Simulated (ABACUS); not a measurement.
Nd: geometry relaxation (part 2 of 2)

Nd (Im-3m, 1 atom in the cell); Kohn-Sham DFT of a periodic cell, PBE, PseudoDojo NC SR 0.4.1 PBE standard, lanthanides 3+ (f in core), no spin polarisation (ABACUS 3.10.1); cutoff 1360.57 eV, 8×8×8 k-mesh, fermi-dirac of 0.05 eV. The structure derives from a Materials Project entry.

Geometry of the input (Å; fractional positions):
```
-2.0755  2.0755  2.0755
2.0755  -2.0755  2.0755
2.0755  2.0755  -2.0755
Nd 0.0000  0.0000  0.0000
```

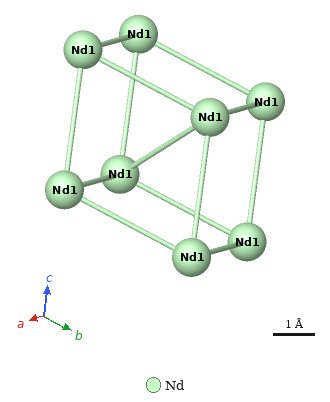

*The geometry at step 1 of the log (ball-and-stick view of the cell of the calculation, seen slightly off an axis; atoms are numbered from 1 in the order of the input).*

## What the program printed, continued
```
----------------------------------------------------------
     Energy           Rydberg                 eV
----------------------------------------------------------
 E_KohnSham     -76.4318923162       -1039.9092444226
 E_Harris       -76.4318768180       -1039.9090335594
 E_Fermi        0.7714673994         10.4963524530
----------------------------------------------------------

 LCAO ALGORITHM --------------- ION=   1  ELEC=   6--------------------------------

 Density error is 1.69403132312e-06
----------------------------------------------------------
     Energy           Rydberg                 eV
----------------------------------------------------------
 E_KohnSham     -76.4318923161       -1039.9092444220
 E_Harris       -76.4318978811       -1039.9093201365
 E_Fermi        0.7714680793         10.4963617033
----------------------------------------------------------

 LCAO ALGORITHM --------------- ION=   1  ELEC=   7--------------------------------

 Density error is 7.22161795021e-08
----------------------------------------------------------
     Energy           Rydberg                 eV
----------------------------------------------------------
 E_KohnSham     -76.4318923162       -1039.9092444226
 E_KS(sigma->0) -76.4308401513       -1039.8949289853
 E_Harris       -76.4318920647       -1039.9092410013
 E_band         -5.7526983320        -78.2694761899
 E_one_elec     -10.6731603040       -145.2157958016
 E_Hartree      9.0422476653         123.0260909752
 E_xc           -18.6617774895       -253.9065086653
 E_Ewald        -56.1370978583       -763.7844000562
 E_entropy(-TS) -0.0021043297        -0.0286308746
 E_descf        0.0000000000         0.0000000000
 E_exx          0.0000000000         0.0000000000
 E_Fermi        0.7714679284         10.4963596499
----------------------------------------------------------

 charge density convergence is achieved
 final etot is -1039.9092444 eV
 EFERMI = 10.49635965 eV

 STATE ENERGY(eV) AND OCCUPATIONS    NSPIN == 1
[... levels at 29 further k points ...]

 correction force for each atom along direction 1 is -2.12074e-14
 correction force for each atom along direction 2 is 6.01278e-15
 correction force for each atom along direction 3 is 4.95262e-15
------------------------------------------------------------------------------------------
 TOTAL-FORCE (eV/Angstrom)
------------------------------------------------------------------------------------------
                       Nd1         0.0000000000         0.0000000000         0.0000000000
------------------------------------------------------------------------------------------

----------------------------------------------------------------
 TOTAL-STRESS (KBAR)
----------------------------------------------------------------
        -5.4974509634         0.0000000000         0.0000000000
         0.0000000000        -5.4974509634        -0.0000000000
        -0.0000000000        -0.0000000000        -5.4974509634
----------------------------------------------------------------
 TOTAL-PRESSURE: -5.497451 KBAR

 Largest gradient in force is 0.000000 eV/A.
 Threshold is 0.010000 eV/A.

 Largest gradient in stress is 5.497451 kbar.
 Threshold is 1.000000 kbar.

 Relaxation is not converged yet!
CARTESIAN COORDINATES ( UNIT =       1.889726124600 Bohr ).
    atom                   x                   y                   z     mag                  vx                  vy                  vz
tauc_Nd1            0.0000000000        0.0000000000        0.0000000000  0.0000        0.0000000000        0.0000000000        0.0000000000

                          Volume (Bohr^3) = 236.912456
                             Volume (A^3) = 35.106762

 Lattice vectors: (Cartesian coordinate: in unit of a_0)
            -2.062737           +2.062737           +2.062737
            +2.062737           -2.062737           +2.062737
            +2.062737           +2.062737           -2.062737
 Reciprocal vectors: (Cartesian coordinate: in unit of 2 pi/a_0)
            +0.000000           +0.242396           +0.242396
            +0.242396           +0.000000           +0.242396
            +0.242396           +0.242396           +0.000000

 -------------------------------------------
 STEP OF RELAXATION : 2
 -------------------------------------------

[... set-up of the moved cell ...]

 LCAO ALGORITHM --------------- ION=   2  ELEC=   1--------------------------------

 Density error is 0.000990779540
----------------------------------------------------------
     Energy           Rydberg                 eV
----------------------------------------------------------
 E_KohnSham     -76.4319741591       -1039.9103579526
 E_Harris       -76.4327357414       -1039.9207198116
 E_Fermi        0.7880174921         10.7215280165
----------------------------------------------------------

[... 4 further cycles ...]
 LCAO ALGORITHM --------------- ION=   2  ELEC=   6--------------------------------

 Density error is 0.000000007333
----------------------------------------------------------
     Energy           Rydberg                 eV
----------------------------------------------------------
 E_KohnSham     -76.4319742991       -1039.9103598571
 E_KS(sigma->0) -76.4309525445       -1039.8964581723
 E_Harris       -76.4319743094       -1039.9103599979
 E_band         -5.5482175022        -75.4873717736
 E_one_elec     -10.1775071962       -138.4720893037
 E_Hartree      8.9047075678         121.1547619456
 E_xc           -18.6734938106       -254.0659173922
 E_Ewald        -56.4836373509       -768.4993117372
 E_entropy(-TS) -0.0020435092        -0.0278033696
 E_descf        0.0000000000         0.0000000000
 E_exx          0.0000000000         0.0000000000
 E_Fermi        0.7880234301         10.7216088069
----------------------------------------------------------

 charge density convergence is achieved
 final etot is -1039.91035985711 eV
 EFERMI = 10.72160880694 eV

 STATE ENERGY(eV) AND OCCUPATIONS    NSPIN == 1
 1/29 kpoint (Cartesian) = 0.00000 0.00000 0.00000 (1047 pws)
       1     -27.317460       0.003906
       2      -7.893688       0.003906
       3      -7.893688       0.003906
       4      -7.893688       0.003906
       5       6.759427       0.003906
       6      12.187416       0.000000
       7      12.187416       0.000000
       8      12.187416       0.000000
       9      14.385774       0.000000
      10      14.385774       0.000000

 2/29 kpoint (Cartesian) = 0.03030 -0.03030 0.00000 (1041 pws)
       1     -27.298984       0.046875
       2      -8.057202       0.046875
       3      -7.942867       0.046875
       4      -7.895169       0.046875
       5       7.213215       0.046875
       6      11.871826       0.000000
       7      12.034290       0.000000
       8      12.662825       0.000000
       9      13.980853       0.000000
      10      14.385967       0.000000

 3/29 kpoint (Cartesian) = 0.06060 -0.06060 0.00000 (1031 pws)
       1     -27.253993       0.046875
       2      -8.430110       0.046875
       3      -8.058738       0.046875
       4      -7.898823       0.046875
       5       8.230691       0.046875
       6      11.242733       0.000001
       7      11.564455       0.000000
       8      14.013323       0.000000
       9      14.018429       0.000000
      10      14.511515       0.000000

 4/29 kpoint (Cartesian) = 0.09090 -0.09090 0.00000 (1021 pws)
       1     -27.208451       0.046875
       2      -8.777116       0.046875
       3      -8.170765       0.046875
       4      -7.902643       0.046875
       5       8.743276       0.046875
       6      10.731995       0.021012
       7      12.024489       0.000000
       8      14.419816       0.000000
       9      14.870651       0.000000
      10      15.971427       0.000000

 5/29 kpoint (Cartesian) = 0.12120 0.12120 0.24240 (1054 pws)
       1     -27.189427       0.023438
       2      -8.914402       0.023438
       3      -8.216106       0.023438
       4      -7.904273       0.023438
       5       8.716051       0.023438
       6      10.543999       0.022784
       7      12.848646       0.000000
       8      14.424005       0.000000
       9      15.146117       0.000000
      10      17.302804       0.000000

 6/29 kpoint (Cartesian) = 0.06060 -0.03030 -0.03030 (1036 pws)
       1     -27.267236       0.093750
       2      -8.312811       0.093750
       3      -8.002470       0.093750
       4      -7.933087       0.093750
       5       7.989996       0.093750
       6      11.508796       0.000000
       7      11.513086       0.000000
       8      13.653429       0.000000
       9      13.668344       0.000000
      10      14.675001       0.000000

[... levels at 23 further k points ...]

 correction force for each atom along direction 1 is 0.000000
 correction force for each atom along direction 2 is 0.000000
 correction force for each atom along direction 3 is 0.000000
------------------------------------------------------------------------------------------
 TOTAL-FORCE (eV/Angstrom)
------------------------------------------------------------------------------------------
                       Nd1         0.0000000000         0.0000000000         0.0000000000
------------------------------------------------------------------------------------------

----------------------------------------------------------------
 TOTAL-STRESS (KBAR)
----------------------------------------------------------------
         0.0967779542        -0.0000000000         0.0000000000
         0.0000000000         0.0967779542         0.0000000000
         0.0000000000        -0.0000000000         0.0967779542
----------------------------------------------------------------
 TOTAL-PRESSURE: 0.096778 KBAR

 Largest gradient in force is 0.000000 eV/A.
 Threshold is 0.010000 eV/A.

 Largest gradient in stress is 0.096778 kbar.
 Threshold is 1.000000 kbar.

 Relaxation is converged!

 --------------------------------------------
 !FINAL_ETOT_IS -1039.9103598571075509 eV
 --------------------------------------------
```

## Standard output
```
ABACUS v3.10.1

               Atomic-orbital Based Ab-initio Computation at UStc

%%%%%%%%%%%%%%%%%%%%%%%%%%%%%%%%%%%%%%%%%%%%%%%%%%%%%%%%%%%%%%%%%%%%%%%%%%%%%%%%%%%%%%%%%%%%%%%%%%%%%%%%%
 Warning: the number of valence electrons in pseudopotential > 6 for Nd: [Xe] 4f4 6s2
 Pseudopotentials with additional electrons can yield (more) accurate outcomes, but may be less efficient.
 If you're confident that your chosen pseudopotential is appropriate, you can safely ignore this warning.
%%%%%%%%%%%%%%%%%%%%%%%%%%%%%%%%%%%%%%%%%%%%%%%%%%%%%%%%%%%%%%%%%%%%%%%%%%%%%%%%%%%%%%%%%%%%%%%%%%%%%%%%%

 UNIFORM GRID DIM        : 45 * 45 * 45
 UNIFORM GRID DIM(BIG)   : 15 * 15 * 15
 ---------------------------------------------------------
 Cell relaxation calculations
 ---------------------------------------------------------
 SPIN    KPOINTS         PROCESSORS  THREADS     NBASE
 1       29              4           4           35
 ---------------------------------------------------------
 Use Systematically Improvable Atomic bases
 ---------------------------------------------------------
 ELEMENT ORBITALS        NBASE       NATOM       XC
 Nd      4s3p3d1f-8au    35          1
 ---------------------------------------------------------
 Initial plane wave basis and FFT box
 ---------------------------------------------------------
 -------------------------------------------
 STEP OF RELAXATION : 1
 -------------------------------------------
 START CHARGE      : atomic
 ITER       ETOT/eV          EDIFF/eV         DRHO
 GE1     -1.03990410e+03   0.00000000e+00   1.9859e-02
 GE2     -1.03990914e+03  -5.03277489e-03   5.7243e-03
 GE3     -1.03990924e+03  -1.05328150e-04   1.5508e-03
 GE4     -1.03990924e+03  -1.94244846e-06   1.3709e-04
 GE5     -1.03990924e+03  -2.11235276e-08   4.2084e-06
 GE6     -1.03990924e+03   6.32443263e-10   1.6940e-06
 GE7     -1.03990924e+03  -6.76720092e-10   7.2216e-08
----------------------------------------------------------------
 TOTAL-STRESS (KBAR)
----------------------------------------------------------------
        -5.4974509634         0.0000000000         0.0000000000
         0.0000000000        -5.4974509634        -0.0000000000
        -0.0000000000        -0.0000000000        -5.4974509634
----------------------------------------------------------------
 TOTAL-PRESSURE: -5.497451 KBAR

 ETOT DIFF (eV)       : 0.000000
 LARGEST GRAD (eV/A)  : 0.000000
 -------------------------------------------
 STEP OF RELAXATION : 2
 -------------------------------------------
 ITER       ETOT/eV          EDIFF/eV         DRHO
 GE1     -1.03991036e+03   0.00000000e+00   9.9078e-04
 GE2     -1.03991036e+03  -1.87349397e-06   3.4835e-04
 GE3     -1.03991036e+03  -2.85380597e-08   3.0131e-05
 GE4     -1.03991036e+03  -1.96016808e-09   2.7810e-06
 GE5     -1.03991036e+03   1.08275215e-10   1.7274e-07
 GE6     -1.03991036e+03  -6.61832250e-10   7.3327e-09
----------------------------------------------------------------
 TOTAL-STRESS (KBAR)
----------------------------------------------------------------
         0.0967779542        -0.0000000000         0.0000000000
         0.0000000000         0.0967779542         0.0000000000
         0.0000000000        -0.0000000000         0.0967779542
----------------------------------------------------------------
 TOTAL-PRESSURE: 0.096778 KBAR

 ETOT DIFF (eV)       : -0.001115
 LARGEST GRAD (eV/A)  : 0.000000
```

## File mulliken.txt
```
 1
CALCULATE THE MULLIkEN ANALYSIS FOR EACH ATOM
 Total charge:	11
Decomposed Mulliken populations
0                             Zeta of Nd              Spin 1
s                                      0              1.9958
s                                      1              0.8287
s                                      2             -0.0113
s                                      3              0.0003
SUM OVER M+Zeta                                       2.8135

pz                                     0              2.0017
px                                     0              2.0001
py                                     0              2.0012
SUM OVER M                                            6.0030
pz                                     1              0.0585
px                                     1              0.1175
py                                     1              0.0701
SUM OVER M                                            0.2461
pz                                     2              0.0037
px                                     2              0.0099
py                                     2              0.0053
SUM OVER M                                            0.0188
SUM OVER M+Zeta                                       6.2679

dz^2                                   0              0.5966
dxz                                    0              0.2924
dyz                                    0              0.2575
dx^2-y^2                               0              0.3809
dxy                                    0              0.3847
SUM OVER M                                            1.9121
dz^2                                   1              0.0211
dxz                                    1             -0.0107
dyz                                    1             -0.0028
dx^2-y^2                               1              0.0159
dxy                                    1             -0.0350
SUM OVER M                                           -0.0116
dz^2                                   2             -0.0005
dxz                                    2             -0.0021
dyz                                    2             -0.0017
dx^2-y^2                               2             -0.0005
dxy                                    2             -0.0066
SUM OVER M                                           -0.0115
SUM OVER M+Zeta                                       1.8891

fz^3                                   0              0.0036
fxz^2                                  0              0.0077
fyz^2                                  0              0.0034
fzx^2-zy^2                             0              0.0017
fxyz                                   0              0.0030
fx^3-3*xy^2                            0              0.0065
f3yx^2-y^3                             0              0.0037
SUM OVER M                                            0.0295
SUM OVER M+Zeta                                       0.0295

SUM OVER M+Zeta+L                                    11.0000

Total Charge on atom:                 Nd             11.0000
```

## Trajectory as extended XYZ (Å, eV, eV/Å), 2 frames, from step=0 to step=1
```
1
Lattice="-2.0755 2.0755 2.0755 2.0755 -2.0755 2.0755 2.0755 2.0755 -2.0755" Properties=species:S:1:pos:R:3:forces:R:3 step=0 energy=-1039.90924 pressure_GPa=-0.55
Nd    0.0000    0.0000    0.0000    0.0000   0.0000   0.0000
1
Lattice="-2.0627 2.0627 2.0627 2.0627 -2.0627 2.0627 2.0627 2.0627 -2.0627" Properties=species:S:1:pos:R:3:forces:R:3 step=1 energy=-1039.91036 pressure_GPa=0.01
Nd    0.0000    0.0000    0.0000    0.0000   0.0000   0.0000
```
